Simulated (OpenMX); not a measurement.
# PtTe2: 7 runs along one coordinate

System: PtTe2 (P-3m1, 3 atoms in the cell).
Method: Kohn-Sham DFT of a periodic cell, LDA, OpenMX 2013 LDA set, no spin polarisation (OpenMX 3.8.5).

The 7 runs differ only in the geometry, by an even scaling of the cell at fixed fractional positions. The structure derives from an entry of the Crystallography Open Database.

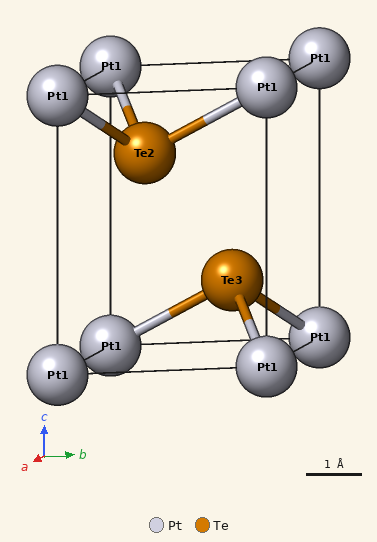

Figure 1. The structure of run 4 (ball-and-stick view of the cell of the calculation, seen slightly off an axis; atoms are numbered from 1 in the order of the input).

## Input of run 4
```
System.CurrrentDirectory             ./
System.Name                          Te2Pt
DATA.PATH                            ./DFT_DATA13
level.of.stdout                      1
level.of.fileout                     0
Species.Number                       2
<Definition.of.Atomic.Species
  Pt  Pt7.0-s3p2d2f1         Pt_CA13
  Te  Te7.0-s3p2d2f1         Te_CA13
Definition.of.Atomic.Species>

Atoms.Number                         3
Atoms.SpeciesAndCoordinates.Unit     FRAC
<Atoms.SpeciesAndCoordinates
    1  Pt    0.0000000000    0.0000000000    0.0000000000   8.000  8.000
    2  Te    0.6666666667    0.3333333333    0.7500000000   8.000  8.000
    3  Te    0.3333333333    0.6666666667    0.2500000000   8.000  8.000
Atoms.SpeciesAndCoordinates>

Atoms.UnitVectors.Unit               Ang
<Atoms.UnitVectors
     4.0100000000    0.0000000000    0.0000000000
    -2.0050000000    3.4727618692    0.0000000000
     0.0000000000    0.0000000000    5.2010000000
Atoms.UnitVectors>

scf.XcType                           LDA
scf.SpinPolarization                 off
scf.ElectronicTemperature            580.226
scf.energycutoff                     500.0
scf.maxIter                          100
scf.EigenvalueSolver                 band
scf.Kgrid                            9 9 5
scf.Mixing.Type                      rmm-diisk
scf.Init.Mixing.Weight               0.05
scf.Min.Mixing.Weight                0.001
scf.Max.Mixing.Weight                0.3
scf.Mixing.History                   25
scf.Mixing.StartPulay                8
scf.criterion                        1.0e-8
scf.stress.tensor                    on
MD.Type                              nomd
Band.dispersion                      on
Band.Nkpath                          9
<Band.kpath
    8   0.000000  0.000000  0.000000    0.500000  0.000000  0.000000  G M
    5   0.500000  0.000000  0.000000    0.333333  0.333333  0.000000  M K
    9   0.333333  0.333333  0.000000    0.000000  0.000000  0.000000  K G
    5   0.000000  0.000000  0.000000    0.000000  0.000000  0.500000  G A
    8   0.000000  0.000000  0.500000    0.500000  0.000000  0.500000  A L
    5   0.500000  0.000000  0.500000    0.333333  0.333333  0.500000  L H
    9   0.333333  0.333333  0.500000    0.000000  0.000000  0.500000  H A
    5   0.500000  0.000000  0.500000    0.500000  0.000000  0.000000  L M
    5   0.333333  0.333333  0.000000    0.333333  0.333333  0.500000  K H
Band.kpath>
```

Command:
```bash
openmx Te2Pt.dat -nt 1 > Te2Pt.std
```

Run 5 has the same physical settings and fractional positions; its lattice vectors (Å) are:
```
   4.036557    0.000000    0.000000
  -2.018279    3.495761    0.000000
   0.000000    0.000000    5.235445
```

## Results, with one run withheld

| run | volume per atom (Å³) | free energy per atom, from the lowest run given (meV) |
| --- | --- | --- |
| 1 | 22.694 | 97.24 |
| 2 | 23.177 | 59.38 |
| 3 | 23.660 | 31.83 |
| 4 | 24.143 | 13.42 |
| 5 | 24.626 | ? |
| 6 | 25.108 | 0.00 |
| 7 | 25.591 | 3.40 |

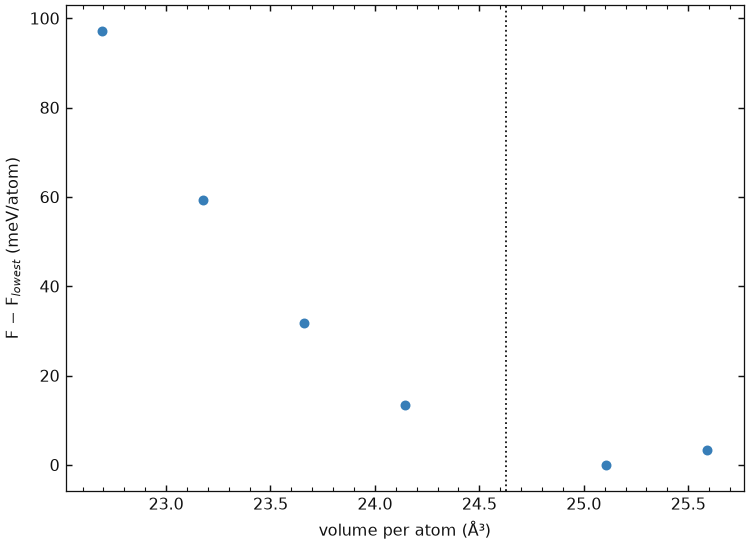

Figure 2. Free energy per atom of the runs given; the dotted line marks run 5.

What should run 5 give?

A cubic polynomial in V^(−2/3) (the Birch–Murnaghan form), fitted to the 6 runs given, misses them by at most 0.02 meV per atom. With x = V^(−2/3) − 0.12010 Å⁻², it reads F = 17.072 + 10067 x + 1.507e+06 x² + 6.2927e+06 x³ (meV per atom). At run 5 it gives 3.09 meV per atom, and the run itself gives 3.10. The fit has its minimum at 25.088 Å³ per atom, where V d²F/dV² gives 111 GPa. Cell shape and fractional positions are held, so this is the stiffness under even scaling; the relaxed bulk modulus wasn't computed and can be far lower in a crystal of layers, chains or molecules like this one.

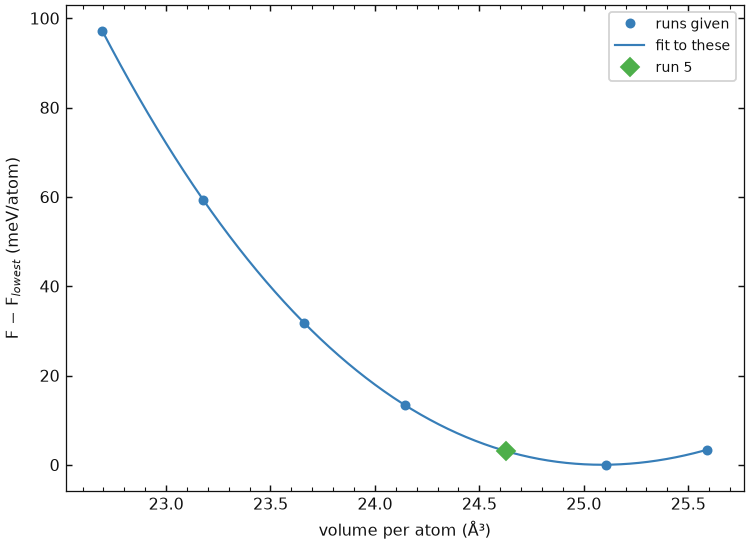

Figure 3. The fit and the withheld run.

## Some lines of the output (run 5)
```
[...]
  Cell_Volume =    498.543329509292 (Bohr^3)
        Total energy (Hartree) at MD = 1
   kloop=0
   kloop=1
   kloop=202
```

Notes: Points of doubt noted for this run: few d functions beyond semicore. Spin–orbit coupling is left out, which matters for Pt. With a small basis of atomic orbitals these values can differ much from converged plane-wave results.

Wall time of the runs with 3 atoms in the input: LDA single point (6 runs), 3.3 to 3.7 min each; LDA band structure, 3.8 min. They ran on one thread of Arm Neoverse V1. The times give a sense of scale, and aren't a controlled comparison. The hosts were shared with other jobs, which can slow a run.
